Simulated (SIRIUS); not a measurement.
**Energy of W along an even scaling of the cell**

System: W (1 atom in the cell).
Method: Kohn-Sham DFT of a periodic cell, PBE, dojo-sr-pbe-0.4.1-standard, no spin polarisation (SIRIUS 7.12.0).

The 7 runs differ only in the geometry, by an even scaling of the cell at fixed fractional positions. The structure derives from an entry of the Crystallography Open Database.

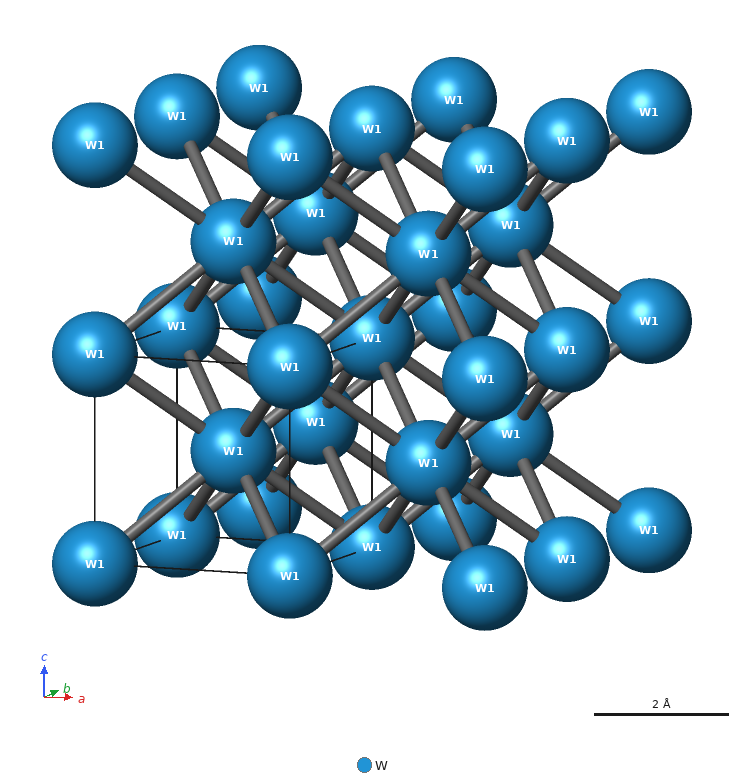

Figure 1. The structure of run 4 (ball-and-stick view of the cell 2 times as large as that of the calculation, set on its symmetry axes, repeated 2 × 2 × 2, seen slightly off an axis; atoms are numbered from 1 in the order of the input).

## Input of run 4
```
{
  "control": {
    "processing_unit": "cpu",
    "verbosity": 2,
    "num_bands_to_print": 14,
    "print_forces": true,
    "print_stress": true
  },
  "parameters": {
    "electronic_structure_method": "pseudopotential",
    "xc_functionals": ["XC_GGA_X_PBE", "XC_GGA_C_PBE"],
    "gk_cutoff": 8.7,
    "pw_cutoff": 17.4,
    "ngridk": [12, 12, 12],
    "shiftk": [0, 0, 0],
    "smearing": "fermi_dirac",
    "smearing_width": 0.0018374661,
    "num_bands": 14,
    "num_mag_dims": 0,
    "num_dft_iter": 100,
    "energy_tol": 1e-08,
    "density_tol": 1e-06
  },
  "iterative_solver": {
    "type": "davidson",
    "min_tolerance": 1e-10
  },
  "mixer": {
    "type": "anderson",
    "beta": 0.7,
    "max_history": 8
  },
  "settings": {
    "tol_ne": 1e-10
  },
  "unit_cell": {
    "lattice_vectors": [
      [-2.990198684671, 2.990198684671, 2.990198684671],
      [2.990198684671, -2.990198684671, 2.990198684671],
      [2.990198684671, 2.990198684671, -2.990198684671]
    ],
    "atom_coordinate_units": "lattice",
    "atom_types": ["W"],
    "atom_files": {
      "W": "W.json"
    },
    "atoms": {
      "W": [
        [0.0, 0.0, 0.0]
      ]
    }
  }
}
```

Command:
```bash
upf_to_json W.upf
OMP_NUM_THREADS=1 sirius.scf --input=sirius.json --output=out.json --task=0
```

Run 6 has the same physical settings and fractional positions; its lattice vectors (Å) are:
```
  -1.603168    1.603168    1.603168
   1.603168   -1.603168    1.603168
   1.603168    1.603168   -1.603168
```

## Results, with one run withheld

| run | volume per atom (Å³) | free energy per atom, from the lowest run given (meV) | pressure (GPa) |
| --- | --- | --- | --- |
| 1 | 14.897 | 104.78 | 28.40 |
| 2 | 15.214 | 56.69 | 20.18 |
| 3 | 15.531 | 24.11 | 12.71 |
| 4 | 15.848 | 5.64 | 5.91 |
| 5 | 16.165 | 0.00 | −0.27 |
| 6 | 16.482 | ? | ? |
| 7 | 16.798 | 22.67 | −10.99 |

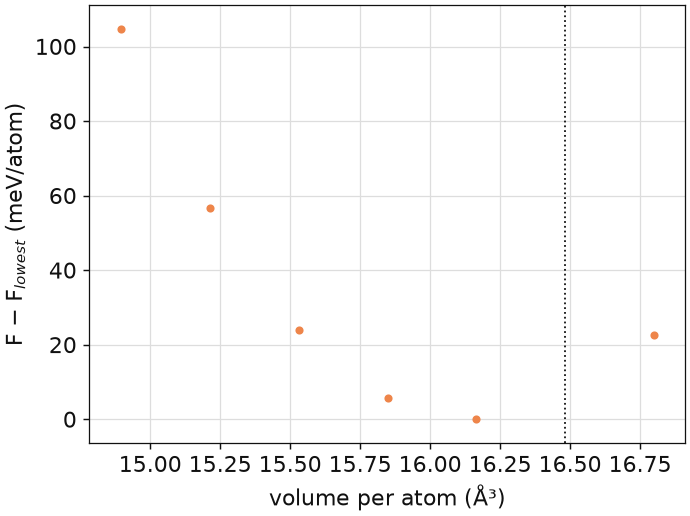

Figure 2. Free energy per atom of the runs given; the dotted line marks run 6.

Estimate the energy of run 6 from the others.

A cubic polynomial in V^(−2/3) (the Birch–Murnaghan form), fitted to the 6 runs given, misses them by under 0.01 meV per atom. With x = V^(−2/3) − 0.15934 Å⁻², it reads F = 11.366 + 7956.2 x + 1.3888e+06 x² − 1.0098e+06 x³ (meV per atom). At run 6 it gives 6.05 meV per atom, and the run itself gives 6.03. The slope of the fit gives a pressure −dF/dV of −5.83 GPa there, and the run prints −5.89 GPa. The two needn't agree exactly: the fit is approximate, and the printed stress is taken on a finite basis. The fit has its minimum at 16.154 Å³ per atom, where V d²F/dV² gives 302 GPa: the bulk modulus at this level, since symmetry fixes the shape and the positions.

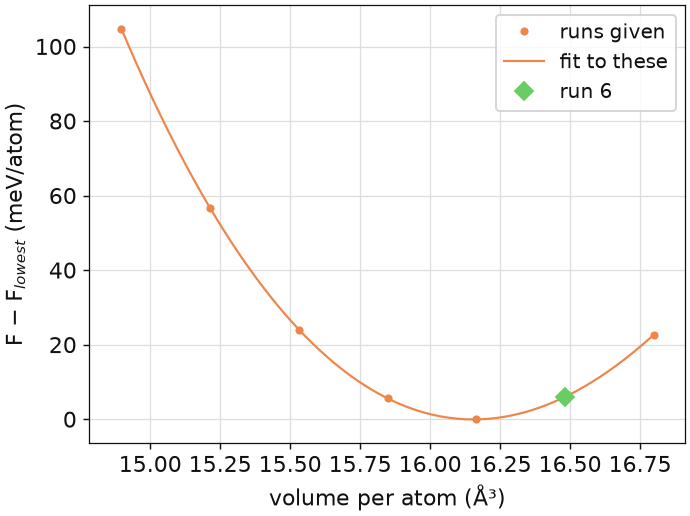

Figure 3. The fit and the withheld run.

## Some lines of the output (run 6)
```
[...]
[find] Total energy                   :     -75.85270188 (Ha),    -151.70540376 (Ry)
[find] Free energy (E-TS)             :     -75.85285007 (Ha),    -151.70570014 (Ry)
[find] Efermi                         :       0.78850406
[find] Total energy                   :     -75.85270194 (Ha),    -151.70540389 (Ry)
[find] Free energy (E-TS)             :     -75.85285012 (Ha),    -151.70570025 (Ry)
[find] Efermi                         :       0.78850509
[find] Total energy                   :     -75.85270197 (Ha),    -151.70540393 (Ry)
[find] Free energy (E-TS)             :     -75.85285014 (Ha),    -151.70570028 (Ry)
[find] Efermi                         :       0.78850580
[find] Total energy                   :     -75.85270197 (Ha),    -151.70540394 (Ry)
[find] Free energy (E-TS)             :     -75.85285014 (Ha),    -151.70570029 (Ry)
[find] Efermi                         :       0.78850552
[find] Free energy (E-TS)             :     -75.85285015 (Ha),    -151.70570029 (Ry)
[find] Efermi                         :       0.78850569
```

Notes: Spin–orbit coupling is left out, which matters for W.

Cost: 7 timed runs behind this (PBE single point) took 14 to 22 s of wall time each (median 15 s), on one thread of Intel Xeon Platinum 8488C (Sapphire Rapids). The hosts were shared with other jobs, which can slow a run.
